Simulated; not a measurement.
**Run report: PbH$_{4}$I$_{3}$N, field-gradient calculation (part 1 of 2)**

- system: PbH$_{4}$I$_{3}$N (Pnma, 36 atoms in the cell)
- method: DFT, PBE, plane waves, PAW, no spin polarisation

Some settings of this run were made unusual or wrong on purpose. Figures and captions count atoms from 1; the log counts them from 0 in places.

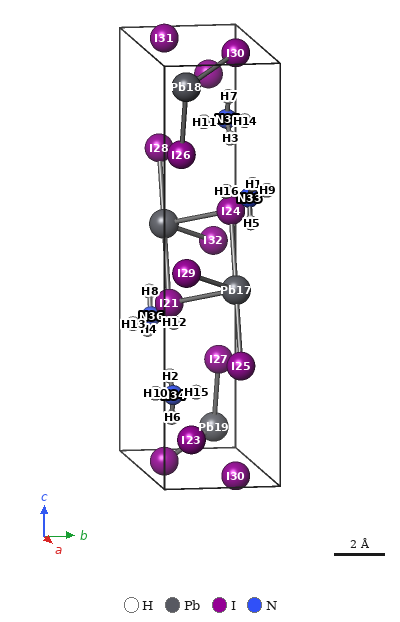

Fig. 1: The input geometry (ball-and-stick view of the cell of the calculation, seen slightly off an axis; atoms are numbered from 1 in the order of the input).

Input:
```yaml
crystal:
  lattice:
    - [10.3029, 0.0, 0.0]
    - [0.0, 4.7411, 0.0]
    - [0.0, 0.0, 17.288]
  atoms:
    - { symbol: H, position: [1.0290295567, 0.75, 0.7182020706] }
    - { symbol: H, position: [0.4709704433, 0.25, 0.2182020706] }
    - { symbol: H, position: [0.5290295567, 0.75, 0.7817979294] }
    - { symbol: H, position: [-0.0290295567, 0.25, 0.2817979294] }
    - { symbol: H, position: [0.9883541016, 0.75, 0.6236216425] }
    - { symbol: H, position: [0.5116458984, 0.25, 0.1236216425] }
    - { symbol: H, position: [0.4883541016, 0.75, 0.8763783575] }
    - { symbol: H, position: [0.0116458984, 0.25, 0.3763783575] }
    - { symbol: H, position: [0.894883245, 0.9264467816, 0.6906507432] }
    - { symbol: H, position: [0.605116755, 0.0735532184, 0.1906507432] }
    - { symbol: H, position: [0.394883245, 0.5735532184, 0.8093492568] }
    - { symbol: H, position: [0.105116755, 0.4264467816, 0.3093492568] }
    - { symbol: H, position: [0.105116755, 0.0735532184, 0.3093492568] }
    - { symbol: H, position: [0.394883245, 0.9264467816, 0.8093492568] }
    - { symbol: H, position: [0.605116755, 0.4264467816, 0.1906507432] }
    - { symbol: H, position: [0.894883245, 0.5735532184, 0.6906507432] }
    - { symbol: Pb, position: [0.6601790212, 0.75, 0.4344968892] }
    - { symbol: Pb, position: [0.8398209788, 0.25, 0.9344968892] }
    - { symbol: Pb, position: [0.1601790212, 0.75, 0.0655031108] }
    - { symbol: Pb, position: [0.3398209788, 0.25, 0.5655031108] }
    - { symbol: I, position: [0.4574142239, 0.25, 0.388659046] }
    - { symbol: I, position: [0.0425857761, 0.75, 0.888659046] }
    - { symbol: I, position: [0.9574142239, 0.25, 0.111340954] }
    - { symbol: I, position: [0.5425857761, 0.75, 0.611340954] }
    - { symbol: I, position: [0.7695579338, 0.75, 0.2648571278] }
    - { symbol: I, position: [0.7304420662, 0.25, 0.7648571278] }
    - { symbol: I, position: [0.2695579338, 0.75, 0.2351428722] }
    - { symbol: I, position: [0.2304420662, 0.25, 0.7351428722] }
    - { symbol: I, position: [0.8472419381, 0.25, 0.4947546808] }
    - { symbol: I, position: [0.6527580619, 0.75, -0.0052453192] }
    - { symbol: I, position: [0.3472419381, 0.25, 1.0052453192] }
    - { symbol: I, position: [0.1527580619, 0.75, 0.5052453192] }
    - { symbol: "N", position: [0.952149623, 0.75, 0.6798060242] }
    - { symbol: "N", position: [0.547850377, 0.25, 0.1798060242] }
    - { symbol: "N", position: [0.452149623, 0.75, 0.8201939758] }
    - { symbol: "N", position: [0.047850377, 0.25, 0.3201939758] }
kpoints:
  mp_grid: { grid: [3, 6, 2] }
scf:
  occupations: { method: fermi_dirac, width: 0.02 }
  max_iter: 100
hamiltonian:
  xc: pbe
  pseudopotentials: { kind: paw }
output:
  forces: true
  stress: true
  populations: true
  efg:
    quadrupole_moments_barn: { H: 0.00285783, I: -0.68822, "N": 0.02044 }
    contact_densities: true
basis:
  ecutwfc: "120 eV"
```

Run on 4 threads of Arm Neoverse V1, 24 GiB of memory available, shared host.

Launch command:
```bash
dft run input.yaml --threads 4 --pin off --max-ram 8192MiB --backend cpu --events-out ev --progress --plain --runs-dir out
```

The program's output:
```
Warning: basis.ecutwfc = 120 eV is below the records' recommended 420 eV, and the density's cutoff is lower with it unless basis.ecutrho_ratio is high enough to keep the records' density cutoff: compare with a run at a higher cutoff
I, Pb: output.efg is read without spin–orbit coupling, which moves field gradients at and beside such atoms by some per cent and up to a factor of two; PAW files take it under magnetization.noncollinear and magnetization.spin_orbit
Engine: dft, aarch64-unknown-linux-gnu
Pseudopotentials: kind: paw
Pseudopotential: H, paw, valence charge 1, recommended cutoff 420 eV (normal), H.paw
Pseudopotential: Pb, paw, valence charge 14, recommended cutoff 420 eV (normal), Pb.paw
Pseudopotential: I, paw, valence charge 17, recommended cutoff 420 eV (normal), I.paw
Pseudopotential: N, paw, valence charge 5, recommended cutoff 420 eV (normal), N.paw
Functional definition: PBE
  parameter kappa = 0.804
  parameter beta = 0.06672455060314922
  exchange = pbe_x(kappa = kappa, mu = beta*pi^2/3)
  correlation = pbe_c(beta = beta)
Crystal: 36 atoms, lattice volume = 844.468 Å³
Basis set: ecut = 120 eV, 2513 PW (Γ), exchange–correlation on 80×36×128 points (8 copies of the dense FFT grid, shifted against one another)
Bands: 184, of which v1, the nominal top of the filled ones, is band 148 counted from 1 (147 counted from 0)
Symmetry: 8 space group operations
Space group: Pnma (ITA 62), of the structure as read, at distance tolerance 9.5e-5 Å
k-points: 16 of 36
Non-local potential: H, projectors of the file, l = 0: 2, l = 1: 1
Non-local potential: Pb, projectors of the file, l = 0: 2, l = 1: 2, l = 2: 2, l = 3: 2
Non-local potential: I, projectors of the file, l = 0: 2, l = 1: 2, l = 2: 2, l = 3: 2
Non-local potential: N, projectors of the file, l = 0: 2, l = 1: 2, l = 2: 1
PAW form: soft (Blöchl's): semilocal exchange-correlation on the pseudo side does not see the compensation charge
PAW one-centre angular grid: H, 110 points (default); XC on 64 Gauss nodes
PAW one-centre angular grid: Pb, 590 points (default); XC on 64 Gauss nodes
PAW one-centre angular grid: I, 590 points (default); XC on 64 Gauss nodes
PAW one-centre angular grid: N, 110 points (default); XC on 64 Gauss nodes
Initial density: superposition of atomic densities (neutral atoms: chi_scale 0, normalization atom), corrected by the library's trained network
Initial wavefunctions: pseudopotential atomic-orbital guess
Functional: x = pbe(κ = 0.804, μ = 0.2195149727645171), c = pbe(β = 0.06672455060314922)
SCF iter   1: F=—  HF=-136823.298392 eV  |F-HF|=—  |Δ(HF+E_count)|=         —  Δρ=4.65e-1  dr2=1.08e3  ethr=1.77e-3  ⟨swp⟩=6.1  Hψ=12617  notcnv=0  defer=105
preconditioner: auto → Resta (q_TF=auto, 2.291 Å⁻¹)  ε∞=2.9  [insulator: Δε(μ)=3.096 eV  Ē_g=11.918 eV  σ=0.020 eV  W_gap=1.00  n_scr=172 (ndim 8)  ℏωp=16.6 eV  f_vac=0.143  D(μ)=0.00/eV (n_scr^D=0)  ε∞_Penn≈2.9  vacuum switching on, ρ_ref=1.0e-2 e/Å³]
SCF iter   2: F=—  HF=-136173.465326 eV  |F-HF|=—  |Δ(HF+E_count)|=    6.50e2  Δρ=2.03e-1  dr2=1.64e2  ethr=1.77e-3  ⟨swp⟩=4.0  Hψ=8372  notcnv=0  defer=491
SCF iter   3: F=—  HF=-136076.582454 eV  |F-HF|=—  |Δ(HF+E_count)|=    9.69e1  Δρ=3.44e-2  dr2=8.64e0  ethr=1.77e-3  ⟨swp⟩=4.0  Hψ=7023  notcnv=0  defer=498
SCF iter   4: F=—  HF=-136074.032876 eV  |F-HF|=—  |Δ(HF+E_count)|=    2.55e0  Δρ=2.48e-3  dr2=1.31e-1  ethr=1.77e-3  ⟨swp⟩=2.7  Hψ=4844  notcnv=0  defer=498
SCF iter   5: F=—  HF=-136074.012549 eV  |F-HF|=—  |Δ(HF+E_count)|=   2.03e-2  Δρ=9.03e-4  dr2=1.42e-2  ethr=4.42e-5  ⟨swp⟩=4.9  Hψ=6110  notcnv=0  defer=498
SCF iter   6: F=—  HF=-136074.017692 eV  |F-HF|=—  |Δ(HF+E_count)|=   5.14e-3  Δρ=1.67e-4  dr2=4.33e-4  ethr=4.80e-6  ⟨swp⟩=2.2  Hψ=3543  notcnv=0  defer=498
SCF iter   7: F=—  HF=-136074.017791 eV  |F-HF|=—  |Δ(HF+E_count)|=   9.91e-5  Δρ=3.26e-5  dr2=1.55e-5  ethr=1.46e-7  ⟨swp⟩=2.1  Hψ=3471  notcnv=0  defer=498
SCF iter   8: F=—  HF=-136073.990402 eV  |F-HF|=—  |Δ(HF+E_count)|=   2.74e-2  Δρ=3.33e-5  dr2=1.82e-5  ethr=5.25e-9  ⟨swp⟩=3.1  Hψ=5814  notcnv=0  defer=498
SCF iter   9: F=—  HF=-136073.990403 eV  |F-HF|=—  |Δ(HF+E_count)|=   1.38e-6  Δρ=1.54e-5  dr2=3.94e-6  ethr=5.25e-9  ⟨swp⟩=2.0  Hψ=2949  notcnv=0  defer=498
SCF iter  10: F=-136073.990404 eV  HF=-136073.990404 eV  |F-HF|=1.44e-8  |Δ(HF+E_count)|=   1.11e-6  Δρ=2.15e-6  dr2=6.01e-8  ethr=3.38e-11  ⟨swp⟩=11.9  Hψ=15599  notcnv=0
SCF 1 converged in 10 iterations: F = -136073.990404 eV  dr2 = 6.01e-8
  greatest PAW one-centre occupation: 1.365 electrons in one spin orbital (limit 2), on the I atom at site 30 (counted from 0), in its partial waves of l = 2
```

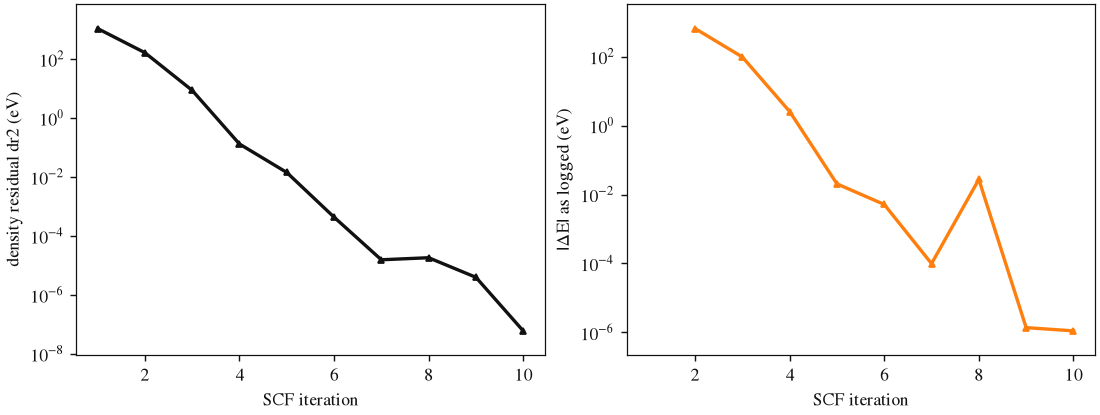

Fig. 2: Convergence of the self-consistent field: density residual dr2 and size of the energy change against the SCF iteration. The residual falls almost steadily, with no more than small rises.

```
SCF converged after 10 iterations
Free energy (F): -136073.990404 eV
Harris-Foulkes:  -136073.990404 eV  (|F-HF|=1.44e-8)
Internal energy: -136073.990404 eV  (E = F + TS)
E sigma→0 (E₀):  -136073.990404 eV
Fermi energy:    3.729433 eV
--- Per-component energies (eV) ---
  E_band       = -5276.035626
  E_kinetic    = 7704.076721
  E_local      = -30389.090207  (includes V_loc(G=0)·N_el)
  E_nonlocal   = -351.389398
  E_hartree    = 13133.448930
  E_xc         = -3709.801914
  E_vxc        = -3697.186680  (∫ρ·V_xc dr)
  E_paw        = -98155.817171  (= ΣΔE_a)
  E_vpaw       = -4805.052648  (= ΣTr[D̂ρ^β])
  E_aug_tail   = -4.304879  (compensation charges beyond the density's cutoff)
  E_ewald      = -24301.112486
  E_smearing   = -0.000000  (= −TS)
  E_closure    = 0.000000  (closes the sum)
  Σ components = -136073.990404   (vs F -136073.990404, Δ=0.00e0)
--- Forces (eV/Å), atoms counted from 1 ---
  atom   1  H      0.94508618    -0.00000000     0.77212134
  atom   2  H     -0.94508618     0.00000000     0.77212134
  atom   3  H      0.94508618    -0.00000000    -0.77212134
  atom   4  H     -0.94508618     0.00000000    -0.77212134
  atom   5  H      0.13237663    -0.00000000    -0.74374046
  atom   6  H     -0.13237663     0.00000000    -0.74374046
  atom   7  H      0.13237663    -0.00000000     0.74374046
  atom   8  H     -0.13237663     0.00000000     0.74374046
  atom   9  H     -0.36990779     0.66231547     0.00389536
  atom  10  H      0.36990779    -0.66231547     0.00389536
  atom  11  H     -0.36990779    -0.66231547    -0.00389536
  atom  12  H      0.36990779     0.66231547    -0.00389536
  atom  13  H      0.36990779    -0.66231547    -0.00389536
  atom  14  H     -0.36990779     0.66231547    -0.00389536
  atom  15  H      0.36990779     0.66231547     0.00389536
  atom  16  H     -0.36990779    -0.66231547     0.00389536
  atom  17  Pb     0.92043863     0.00000000    -1.31975691
  atom  18  Pb    -0.92043863    -0.00000000    -1.31975691
  atom  19  Pb     0.92043863     0.00000000     1.31975691
  atom  20  Pb    -0.92043863    -0.00000000     1.31975691
  atom  21  I      0.01602208     0.00000000     2.10161973
  atom  22  I     -0.01602208    -0.00000000     2.10161973
  atom  23  I      0.01602208     0.00000000    -2.10161973
  atom  24  I     -0.01602208    -0.00000000    -2.10161973
  atom  25  I     -0.37070557    -0.00000000     1.88610196
  atom  26  I      0.37070557     0.00000000     1.88610196
  atom  27  I     -0.37070557    -0.00000000    -1.88610196
  atom  28  I      0.37070557     0.00000000    -1.88610196
  atom  29  I     -5.56586960    -0.00000000    -1.96554824
  atom  30  I      5.56586960     0.00000000    -1.96554824
  atom  31  I     -5.56586960    -0.00000000     1.96554824
  atom  32  I      5.56586960     0.00000000     1.96554824
  atom  33  N     -0.39807567     0.00000000    -0.10019508
  atom  34  N      0.39807567    -0.00000000    -0.10019508
  atom  35  N     -0.39807567     0.00000000     0.10019508
  atom  36  N      0.39807567    -0.00000000     0.10019508
  max |Σ_I F_I| component: 2.36e-16 eV/Å
--- Stress (GPa, compression-positive) ---
        2.560509      -0.000000      -0.000000
       -0.000000      -1.965548      -0.000000
       -0.000000      -0.000000      -0.482688
  P = ⅓ Tr σ = 0.0374 GPa (0.374 kbar)
--- PAW observables at the nuclei: V_zz in 10²¹ V/m², potentials from the cell's mean, atoms counted from 1 ---
  atom   1  H  V_zz =    +4.373949   η = 0.0358   by run symmetry: allowed   C_q = +0.3022 MHz
            electrostatic potential = -35.758822 V   contact ρ = 3.360830 e/Å³
  atom   2  H  V_zz =    +4.373949   η = 0.0358   by run symmetry: allowed   C_q = +0.3022 MHz
            electrostatic potential = -35.758822 V   contact ρ = 3.360830 e/Å³
  atom   3  H  V_zz =    +4.373949   η = 0.0358   by run symmetry: allowed   C_q = +0.3022 MHz
            electrostatic potential = -35.758822 V   contact ρ = 3.360830 e/Å³
  atom   4  H  V_zz =    +4.373949   η = 0.0358   by run symmetry: allowed   C_q = +0.3022 MHz
            electrostatic potential = -35.758822 V   contact ρ = 3.360830 e/Å³
  atom   5  H  V_zz =    +4.192958   η = 0.0272   by run symmetry: allowed   C_q = +0.2897 MHz
            electrostatic potential = -35.690952 V   contact ρ = 3.297663 e/Å³
  atom   6  H  V_zz =    +4.192958   η = 0.0272   by run symmetry: allowed   C_q = +0.2897 MHz
            electrostatic potential = -35.690952 V   contact ρ = 3.297663 e/Å³
  atom   7  H  V_zz =    +4.192958   η = 0.0272   by run symmetry: allowed   C_q = +0.2897 MHz
            electrostatic potential = -35.690952 V   contact ρ = 3.297663 e/Å³
  atom   8  H  V_zz =    +4.192958   η = 0.0272   by run symmetry: allowed   C_q = +0.2897 MHz
            electrostatic potential = -35.690952 V   contact ρ = 3.297663 e/Å³
  atom   9  H  V_zz =    +4.105211   η = 0.0580   by run symmetry: allowed   C_q = +0.2837 MHz
            electrostatic potential = -35.761484 V   contact ρ = 3.303548 e/Å³
  atom  10  H  V_zz =    +4.105211   η = 0.0580   by run symmetry: allowed   C_q = +0.2837 MHz
            electrostatic potential = -35.761484 V   contact ρ = 3.303548 e/Å³
  atom  11  H  V_zz =    +4.105211   η = 0.0580   by run symmetry: allowed   C_q = +0.2837 MHz
            electrostatic potential = -35.761484 V   contact ρ = 3.303548 e/Å³
  atom  12  H  V_zz =    +4.105211   η = 0.0580   by run symmetry: allowed   C_q = +0.2837 MHz
            electrostatic potential = -35.761484 V   contact ρ = 3.303548 e/Å³
  atom  13  H  V_zz =    +4.105211   η = 0.0580   by run symmetry: allowed   C_q = +0.2837 MHz
            electrostatic potential = -35.761484 V   contact ρ = 3.303548 e/Å³
  atom  14  H  V_zz =    +4.105211   η = 0.0580   by run symmetry: allowed   C_q = +0.2837 MHz
            electrostatic potential = -35.761484 V   contact ρ = 3.303548 e/Å³
  atom  15  H  V_zz =    +4.105211   η = 0.0580   by run symmetry: allowed   C_q = +0.2837 MHz
            electrostatic potential = -35.761484 V   contact ρ = 3.303548 e/Å³
  atom  16  H  V_zz =    +4.105211   η = 0.0580   by run symmetry: allowed   C_q = +0.2837 MHz
            electrostatic potential = -35.761484 V   contact ρ = 3.303548 e/Å³
  atom  17  Pb V_zz =    +6.636973   η = 0.7694   by run symmetry: allowed
            electrostatic potential = -17430.190864 V   contact ρ = 16534695.126622 e/Å³
  atom  18  Pb V_zz =    +6.636973   η = 0.7694   by run symmetry: allowed
            electrostatic potential = -17430.190864 V   contact ρ = 16534695.126622 e/Å³
  atom  19  Pb V_zz =    +6.636973   η = 0.7694   by run symmetry: allowed
            electrostatic potential = -17430.190864 V   contact ρ = 16534695.126622 e/Å³
  atom  20  Pb V_zz =    +6.636973   η = 0.7694   by run symmetry: allowed
            electrostatic potential = -17430.190864 V   contact ρ = 16534695.126622 e/Å³
  atom  21  I  V_zz =    +4.110624   η = 0.7388   by run symmetry: allowed   C_q = -68.4052 MHz
            electrostatic potential = -8819.887061 V   contact ρ = 1604919.856904 e/Å³
  atom  22  I  V_zz =    +4.110624   η = 0.7388   by run symmetry: allowed   C_q = -68.4052 MHz
            electrostatic potential = -8819.887061 V   contact ρ = 1604919.856904 e/Å³
  atom  23  I  V_zz =    +4.110624   η = 0.7388   by run symmetry: allowed   C_q = -68.4052 MHz
            electrostatic potential = -8819.887061 V   contact ρ = 1604919.856904 e/Å³
  atom  24  I  V_zz =    +4.110624   η = 0.7388   by run symmetry: allowed   C_q = -68.4052 MHz
            electrostatic potential = -8819.887061 V   contact ρ = 1604919.856904 e/Å³
  atom  25  I  V_zz =   +22.774177   η = 0.3970   by run symmetry: allowed   C_q = -378.9870 MHz
            electrostatic potential = -8820.991704 V   contact ρ = 1604913.411520 e/Å³
  atom  26  I  V_zz =   +22.774177   η = 0.3970   by run symmetry: allowed   C_q = -378.9870 MHz
            electrostatic potential = -8820.991704 V   contact ρ = 1604913.411520 e/Å³
  atom  27  I  V_zz =   +22.774177   η = 0.3970   by run symmetry: allowed   C_q = -378.9870 MHz
            electrostatic potential = -8820.991704 V   contact ρ = 1604913.411520 e/Å³
  atom  28  I  V_zz =   +22.774177   η = 0.3970   by run symmetry: allowed   C_q = -378.9870 MHz
            electrostatic potential = -8820.991704 V   contact ρ = 1604913.411520 e/Å³
  atom  29  I  V_zz =   -21.805594   η = 0.0510   by run symmetry: allowed   C_q = +362.8688 MHz
            electrostatic potential = -8820.400095 V   contact ρ = 1604918.620499 e/Å³
  atom  30  I  V_zz =   -21.805594   η = 0.0510   by run symmetry: allowed   C_q = +362.8688 MHz
            electrostatic potential = -8820.400095 V   contact ρ = 1604918.620499 e/Å³
  atom  31  I  V_zz =   -21.805594   η = 0.0510   by run symmetry: allowed   C_q = +362.8688 MHz
            electrostatic potential = -8820.400095 V   contact ρ = 1604918.620499 e/Å³
  atom  32  I  V_zz =   -21.805594   η = 0.0510   by run symmetry: allowed   C_q = +362.8688 MHz
            electrostatic potential = -8820.400095 V   contact ρ = 1604918.620499 e/Å³
  atom  33  N  V_zz =    +0.087900   η = 0.0830   by run symmetry: allowed   C_q = +0.0434 MHz
```

Cost: the run behind this (36 atoms in its input) needed 20 s of wall time on 4 threads of Arm Neoverse V1. The machine was shared, so the time is rough. The program was a development build.
